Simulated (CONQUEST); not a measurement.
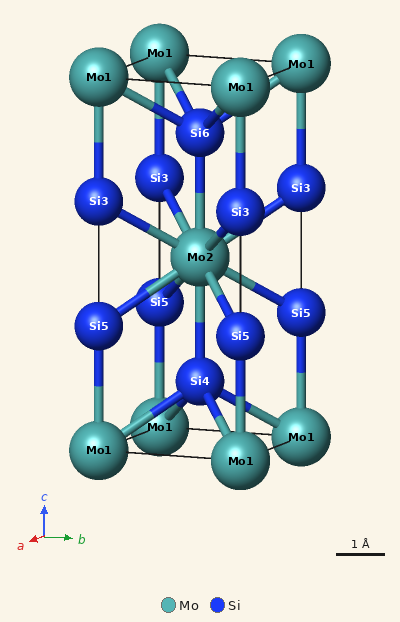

Fig. 1: The structure as given in the input (ball-and-stick view of the cell of the calculation, seen slightly off an axis; atoms are numbered from 1 in the order of the input).

**Run report: MoSi$_{2}$, single-point calculation at one volume of an equation of state**

- system: MoSi$_{2}$ (I4/mmm, 6 atoms in the cell)
- method: Kohn-Sham DFT of a periodic cell, PBE, PseudoDojo NC PBE, no spin polarisation (CONQUEST 1.3)

The structure derives from an entry of the Crystallography Open Database. It belongs to a series of runs on one base structure; here: volume scaled by 1.02.

## What the program printed
```
Simulation cell dimensions:     6.0872 a0 x     6.0872 a0 x    14.9535 a0

      Atomic coordinates (a0)
         Atom         X         Y         Z  Species
            1    0.0000    0.0000    0.0000        1
            2    3.0436    3.0436    7.4768        1
            3    0.0000    0.0000    9.9740        2
            4    3.0436    3.0436    2.4972        2
            5    0.0000    0.0000    4.9795        2
            6    3.0436    3.0436   12.4563        2

         Monkhorst-Pack mesh:   8 x   8 x   4 gamma-centred
        This calculation includes non-local pseudopotentials,
         with a maximum core radius of      7.91802317

    Job title: Si2Mo
    Job to be run: static calculation

    Ground state search:
      Support functions represented with PAO basis
      1:1 PAO to SF mapping
      Non-spin-polarised electrons
      Solving for the K matrix using diagonalisation
      Using Fermi-Dirac smearing

    Integration grid size:     32 x   32 x   80

    Integration grid spacing:  0.190 a0 x 0.190 a0 x 0.187 a0

    Number of species:  2
    --------------------------------------------------------
    |   #  mass (au)  Charge (e)  SF Rad (a0)  NSF  Label  |
    --------------------------------------------------------
    |   1     95.940      14.000        8.180   19  Mo     |
    |   2     28.090       4.000        7.419   13  Si     |
    --------------------------------------------------------
          SCF tolerance:                 0.00000100
          SCF iterations:               100

    The functional used will be GGA PBE96

           radial cut-off to be used is taken to be max PAO cut-off radius for this species:    7.918023

           greatest ang. mom. for making density from PAOs:  2

           radial cut-off to be used is taken to be max PAO cut-off radius for this species:    7.120431

           greatest ang. mom. for making density from PAOs:  2
    Minimum blocs/proc is     1280. Maximum blocs/proc is     1280
    set_atom_dens: In set_atomic_density, electrons :      44.000000000000
 matrix_size & matrix_size_padH =           90          90

    Screened ion int: energy:    -121.754907574218 Ha

    new_SC_potl: Starting.  Tolerance:  0.10000E-05

    PulayMixSC: Starting Pulay mixing, A_up =  0.500 A_dn =  0.500
    PulayMixSC: Spin non-polarised calculation.
          Harris-Foulkes Energy            :      -157.607486904607669 Ha
          GroundState Energy (E-(1/2)TS)   :      -157.607692316001021 Ha
          Free Energy (E-TS)               :      -157.607897727394374 Ha
          DFT Total Energy                 :      -157.360745105039456 Ha
          Total number of electrons        :        44.000000000003944
    PulayMixSC: Pulay iteration     1 residual:              0.45963E-02
          Harris-Foulkes Energy            :      -157.618236974346900 Ha
          GroundState Energy (E-(1/2)TS)   :      -157.618260173837228 Ha
          Free Energy (E-TS)               :      -157.618283373327557 Ha
          DFT Total Energy                 :      -157.254286706342953 Ha
          Total number of electrons        :        44.000026383958385
    PulayMixSC: Pulay iteration     2 residual:              0.44144E-02
          Harris-Foulkes Energy            :      -157.543500835639520 Ha
          GroundState Energy (E-(1/2)TS)   :      -157.543557445804311 Ha
          Free Energy (E-TS)               :      -157.543614055969101 Ha
          DFT Total Energy                 :      -157.528674520220420 Ha
          Total number of electrons        :        44.000037005463490
    PulayMixSC: Pulay iteration     3 residual:              0.12593E-02
          Harris-Foulkes Energy            :      -157.539516414370411 Ha
          GroundState Energy (E-(1/2)TS)   :      -157.539573519573622 Ha
          Free Energy (E-TS)               :      -157.539630624776834 Ha
          DFT Total Energy                 :      -157.538775919096224 Ha
          Total number of electrons        :        44.000055746249245
    PulayMixSC: Pulay iteration     4 residual:              0.22910E-03
          Harris-Foulkes Energy            :      -157.539349759094392 Ha
          GroundState Energy (E-(1/2)TS)   :      -157.539406711378433 Ha
          Free Energy (E-TS)               :      -157.539463663662445 Ha
          DFT Total Energy                 :      -157.539347042238433 Ha
          Total number of electrons        :        44.000058203292554
    PulayMixSC: Pulay iteration     5 residual:              0.31048E-04
          Harris-Foulkes Energy            :      -157.539347796146217 Ha
          GroundState Energy (E-(1/2)TS)   :      -157.539404672415827 Ha
          Free Energy (E-TS)               :      -157.539461548685409 Ha
          DFT Total Energy                 :      -157.539347757715746 Ha
          Total number of electrons        :        44.000060063829203
    PulayMixSC: Pulay iteration     6 residual:              0.24911E-05
          Harris-Foulkes Energy            :      -157.539347814809219 Ha
          GroundState Energy (E-(1/2)TS)   :      -157.539404694413264 Ha
          Free Energy (E-TS)               :      -157.539461574017338 Ha
          DFT Total Energy                 :      -157.539347813410416 Ha
          Total number of electrons        :        44.000060213477894
    PulayMixSC: Pulay iteration     7 residual:              0.73976E-06
    PulayMixSC: Reached SCF tolerance of  0.73976E-06 after      7 iterations
      | Number of electrons      =        44.000060
      |* band energy as 2Tr[K.H] =       -38.618950443891670 Ha
      |  screened ion-ion energy =      -121.754907574217526 Ha
      |  Ha correction           =         1.661548951334842 Ha
      |  XC correction           =         1.172973882569339 Ha
      | GS Energy as E-(1/2)TS   =      -157.539404694413264 Ha
      | Free Energy as E-TS      =      -157.539461574017338 Ha
      |* Harris-Foulkes energy   =      -157.539347814809219 Ha
      |* DFT total energy        =      -157.539347813410416 Ha
      |  estimated accuracy      =        -0.000000001398803 Ha

    force: Forces on atoms (Ha/a0)
    force:  Atom   X              Y              Z
    force:     1   0.0000000000   0.0000000000  -0.0000000000
    force:     2  -0.0000000000  -0.0000000000   0.0000000000
    force:     3   0.0000000000  -0.0000000000  -0.0071805725
    force:     4  -0.0000000000  -0.0000000000  -0.0071805724
    force:     5  -0.0000000000  -0.0000000000   0.0071805725
    force:     6  -0.0000000000   0.0000000000   0.0071805724

    force: Maximum force :        0.00718057(Ha/a0) on atom         5 in z direction
    force: Force Residual:        0.00586291 Ha/a0
    force: Total stress:         -1.47856644     0.00000000     0.00000000 GPa
                             0.00000000    -1.47856644     0.00000000
                             0.00000000     0.00000000     0.25065720
    force: Average pressure:      0.90215856 GPa

    force: Finished force
    get_E_and_F: Change in energy during last step of electronic optimisation: -0.18663E-07

    BIBLIOGRAPHY: Please consider citing the following references in the conquest.bib file

    CONQUEST:         Bowler2002pt, Miyazaki2004, Nakata2020
    Basis:            Bowler2019
    DM:               Bowler:2006xr
    Pseudopotentials: Hamann2013, Bowler2019
    XC functional:    Perdew1996
```

## File coords.dat
```
    6.0871719421     0.0000000000     0.0000000000
    0.0000000000     6.0871719421     0.0000000000
    0.0000000000     0.0000000000    14.9535183240
6
  0.0000000000   0.0000000000   0.0000000000 1 T T T
  0.5000000000   0.5000000000   0.5000000000 1 T T T
  0.0000000000   0.0000000000   0.6670000000 2 T T T
  0.5000000000   0.5000000000   0.1670000000 2 T T T
  0.0000000000   0.0000000000   0.3330000000 2 T T T
  0.5000000000   0.5000000000   0.8330000000 2 T T T
```

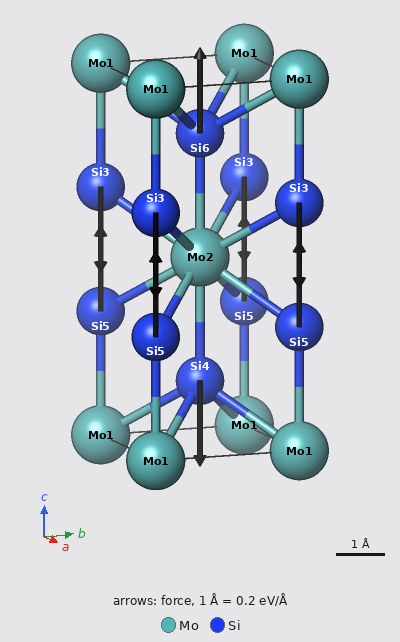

Fig. 2: Forces on the atoms as black arrows (ball-and-stick view of the cell of the calculation, seen slightly off an axis; atoms are numbered from 1 in the order of the input). The largest act on all 4 Si atoms (0.37 eV/Å). The geometry is not a stationary point of this energy.

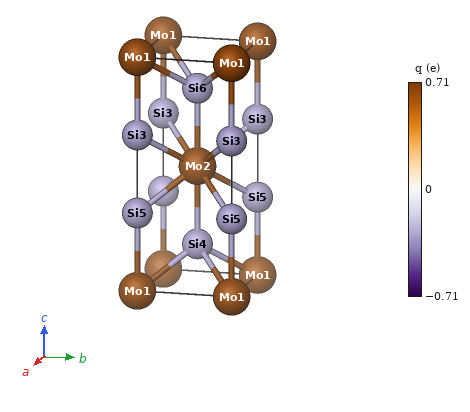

Fig. 3: Mulliken charges, as the colour of each atom (ball-and-stick view of the cell of the calculation, seen slightly off an axis; atoms are numbered from 1 in the order of the input). By element: Mo +0.67 and Si −0.34 e.

This output came from the following input.

## Input file
```
IO.Title Si2Mo
IO.Coordinates coords.dat
IO.FractionalAtomicCoords T
IO.Iprint 2
IO.Iprint_init 1
General.NumberOfSpecies 2
General.PseudopotentialType hamann
AtomMove.TypeOfRun static
AtomMove.FullStress T
Grid.PointsAlongX 32
Grid.PointsAlongY 32
Grid.PointsAlongZ 80
DM.SolutionMethod diagon
Diag.MPMesh T
Diag.GammaCentred T
Diag.MPMeshX 8
Diag.MPMeshY 8
Diag.MPMeshZ 4
Diag.kT 0.00183747
minE.SCTolerance 1e-6
SC.MaxIters 100
IO.AtomChargeOutput T
%block ChemicalSpeciesLabel
1 95.940 Mo
2 28.090 Si
%endblock
```

Run as:
```bash
OMP_NUM_THREADS=1 Conquest
```

## Key numbers

```csv
quantity,value
outcome,converged
space group (tolerance 0.01 Å),I4/mmm (139)
electrons treated,44
free energy,−4286.8671 eV
Fermi energy,−5.926 eV
gap on the k-point mesh,none (metallic)
pressure,0.90 GPa
largest force (length of the vector),0.369 eV/Å
hardware,"1 thread of AMD EPYC (Zen 4), 24 GiB of memory available, shared host"
wall time,2.1 min
peak memory,1.1 GiB
```
